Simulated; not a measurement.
CsH: several calculations on one system

**1. Relaxation**

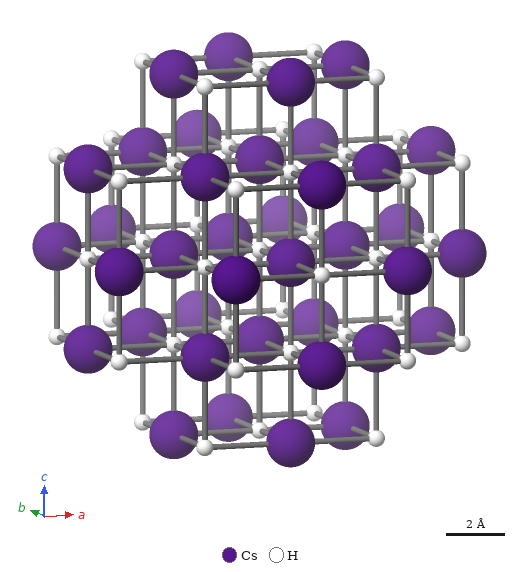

This is the input geometry for a relaxation of solid CsH (set up in Fm-3m). A ball-and-stick model of the conventional cell (4 times the calculation's cell), seen slightly off an axis. Lengths and directions refer to the drawn axes.

Theory: DFT PBE, scalar-relativistic, plane waves, PAW.

Input
```yaml
crystal:
  lattice:
    - [0.0, 3.188, 3.188]
    - [3.188, 0.0, 3.188]
    - [3.188, 3.188, 0.0]
  atoms:
    - { symbol: Cs, position: [0.0, 0.0, 0.0] }
    - { symbol: H, position: [0.5, 0.5, 0.5] }
basis:
  ecutwfc: 420
kpoints:
  mp_grid: { grid: [8, 8, 8] }
hamiltonian:
  xc: pbe
scf:
  occupations: { method: gaussian, width: 0.02 }
output:
  forces: true
  stress: true
  eigenvalues: true
relax:
  adjacent_minimum: "off"
  f_tol: 0.005
  max_steps: 80
  cell: { stress_tol: 0.05 }
```

**Where does the relaxation end?**

The atoms keep their places relative to the cell (all moves are under 0.005 Å). The volume changes by +2.7 %, with a = b = c 6.376 → 6.433 Å (+0.9 %). Among the contacts that change: Cs1–H2 3.188 → 3.217 Å. The space group stays Fm-3m (No. 225). The energy falls by 0.7 meV per atom in 2 accepted moves (3 points after the start). All forces vanish by symmetry, so only the cell relaxes. Pressure: 0.26 GPa at the start and 0.01 GPa at the end. At 1 point the geometry stayed and the basis and grid were re-selected for the new cell (energy shift of 0.1 meV per atom at most each time).

After the run, drawn alike:

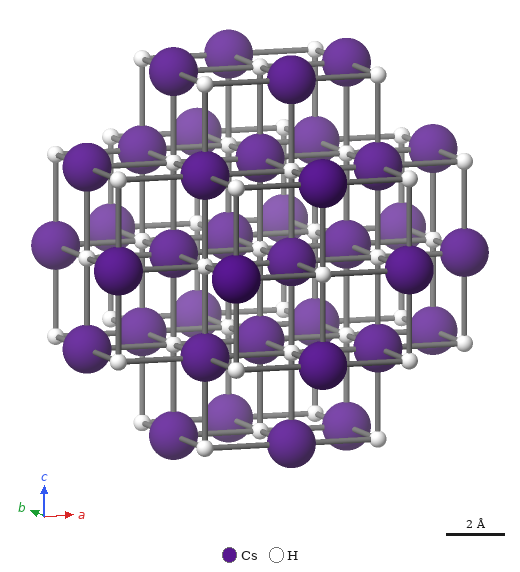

**2. Relaxation**

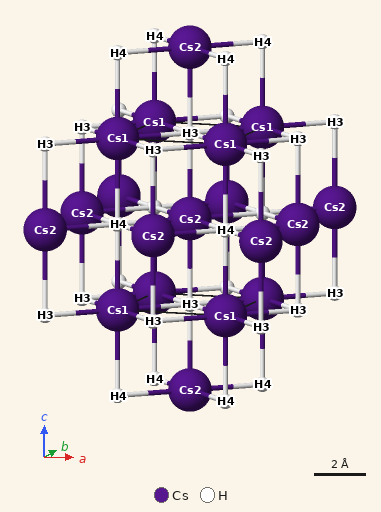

Starting structure of a crystal of CsH (set up in I4/mmm). A ball-and-stick model of the cell of the calculation, seen slightly off an axis.

Case: uniaxial strain along c of +6.0 %; a, b and atoms relaxed.

Method: DFT PBE, scalar-relativistic, plane waves, PAW.

Input file:
```yaml
crystal:
  lattice:
    - [3.168257136, 3.168257136, 0.0]
    - [-3.168257136, 3.168257136, 0.0]
    - [0.0, 0.0, 6.818989978]
  atoms:
    - { symbol: Cs, position: [0.0, 0.0, 0.0] }
    - { symbol: Cs, position: [0.5, 0.5, 0.5] }
    - { symbol: H, position: [0.5, 0.5, 0.0] }
    - { symbol: H, position: [0.0, 0.0, 0.5] }
basis:
  ecutwfc: 420
kpoints:
  mp_grid: { grid: [6, 6, 4] }
hamiltonian:
  xc: pbe
scf:
  occupations: { method: gaussian, width: 0.02 }
output:
  forces: true
  stress: true
  eigenvalues: true
relax:
  adjacent_minimum: "off"
  f_tol: 0.008
  max_steps: 40
  cell: { stress_tol: 0.05, fix: [c, angles] }
```

### Predict the outcome.

The atoms keep their places relative to the cell (all moves are under 0.005 Å). The volume changes by +1.5 %, with a = b 4.481 → 4.515 Å (+0.8 %), c unchanged at 6.819 Å. Some distances before and after: Cs1–H3 3.168 → 3.193 Å. Over 2 accepted moves (3 points after the start) the energy falls by 1.4 meV per cell of the calculation. All forces vanish by symmetry, so only the cell relaxes. Pressure: −0.13 GPa at the start and −0.27 GPa at the end. The SCF was repeated once at an unchanged geometry on a basis and grid sized afresh for the cell, which shifted the energy by 0.3 meV per cell of the calculation at most. The run took about 14 core-seconds on a shared host.

Step by step:

```tsv
step	E − E(0), meV/atom	pressure, GPa	volume, Å³/atom	note
0	0.00	-0.13	34.224	
1	-0.22	-0.21	34.495	
2	-0.26	-0.28	34.754	
3	-0.35	-0.27	34.754	same geometry, new basis
```

**3. Series**

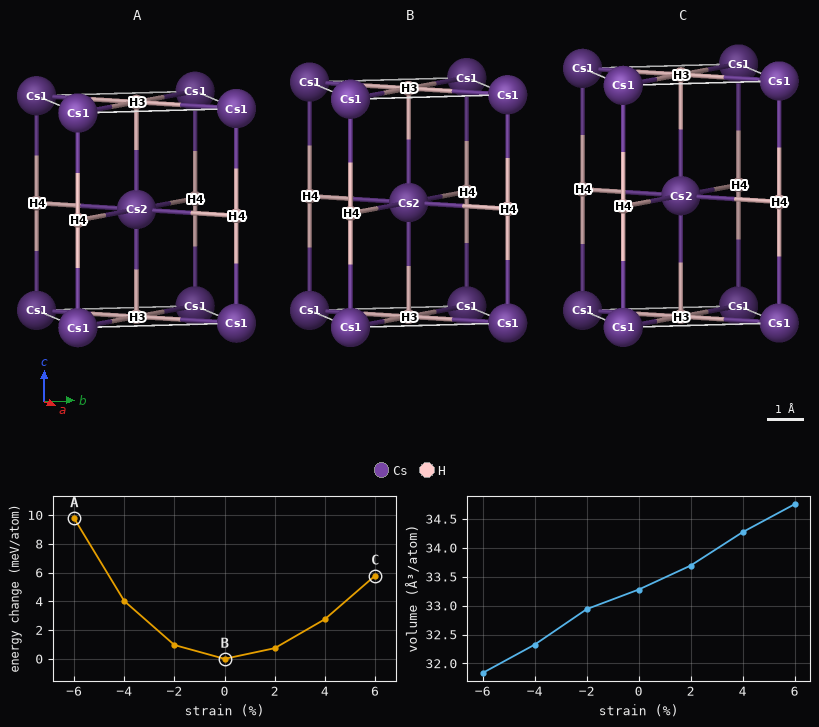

Members of a series of calculations on a crystal of CsH (set up in Fm-3m), marked on the first curve. Style: ball-and-stick. Shown: the cell of the calculation, slightly off an axis.

Method: DFT PBE, scalar-relativistic, plane waves, PAW. Set-up: plane-wave cutoff 420 eV; k-point mesh 6 × 6 × 4; occupations gaussian; smearing width 0.02 eV; no spin polarisation.

Describe the series.

Answer. Uniaxial strain along c; a, b and atoms relaxed. A (strain −6.0 %): energy change 9.8 meV/atom, volume 31.84 Å³ per atom. B (strain 0.0 %): energy change 0.0 meV/atom, volume 33.28 Å³ per atom. C (strain 6.0 %): energy change 5.8 meV/atom, volume 34.75 Å³ per atom. The rest compares A with C. Cell: a = b 4.589 → 4.515 Å (−1.6 %), c 6.047 → 6.819 Å (+12.8 %). Volume +9.2 %. Some distances before and after: Cs–H 3.024 → 3.409 Å, Cs–H 3.245 → 3.193 Å.
